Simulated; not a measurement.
InGaN₂

```
Ga In N
1.0
     3.35400    0.00000    0.00000
    -1.67700    2.90465    0.00000
     0.00000    0.00000   16.57398
Ga In N
3 3 6
Direct
  0.66667 0.33333 0.33230
  0.33333 0.66667 0.66563
  0.00000 0.00000 0.99897
  0.33333 0.66667 0.16614
  0.00000 0.00000 0.49947
  0.66667 0.33333 0.83281
  0.66667 0.33333 0.21648
  0.33333 0.66667 0.54981
  0.00000 0.00000 0.88314
  0.33333 0.66667 0.03508
  0.00000 0.00000 0.36842
  0.66667 0.33333 0.70175
```

Space group R3m.

All numbers below come from DFT r2SCAN, scalar-relativistic, plane waves, PAW.

Predict the valence pseudo-density and electron localisation function between the atoms.

Answer. Ga–N (1.92 Å): the density is about 0.78 e/Å³ at the midpoint; the ELF peaks at about 0.85 in the valence shell of N, 0.6 Å from its nucleus, and is about 0.50 at the midpoint.
In–N (2.11 Å): ρ at the midpoint is about 0.63 e/Å³; the ELF peaks at about 0.85 in the valence shell of N, 0.7 Å from its nucleus, and is about 0.25 at the midpoint (no shared electron pair shows on this line).
Ga–N (2.03 Å): the density is about 0.64 e/Å³ at the midpoint; the ELF peaks at about 0.85 in the valence shell of N, 0.7 Å from its nucleus, and is about 0.45 at the midpoint.
In–N (2.17 Å): ρ is about 0.57 e/Å³ halfway; the ELF peaks at about 0.85 in the valence shell of N, 0.7 Å from its nucleus, and is about 0.25 at the midpoint; no shared electron pair shows on this line.

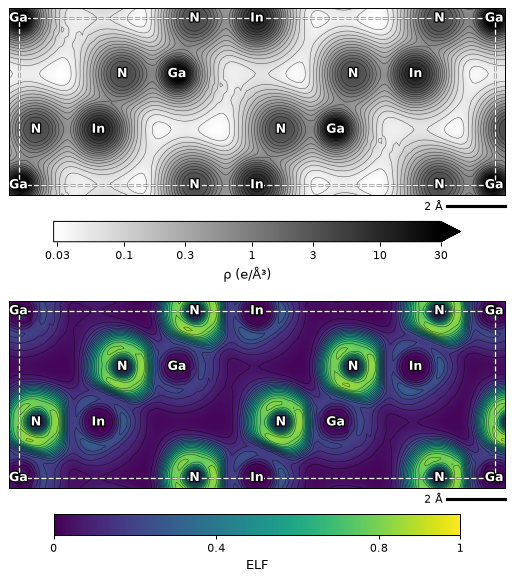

Computed valence pseudo-density and electron localisation function on the (110) plane of the conventional cell, in this order. 

Core electrons are frozen (PAW), and the valence fields are smoothed inside the atomic spheres.

The r2SCAN cell relaxation behind this (4 atoms in its input) needed 3.1 min of wall time on one thread of Arm Neoverse V1, with a peak memory of 0.68 GiB. Command: `dft run input.yaml --threads 1 --pin off --max-ram 2560MiB --backend cpu --events-out ev --progress --plain --runs-dir out`. The host was shared, and the program was a development build.
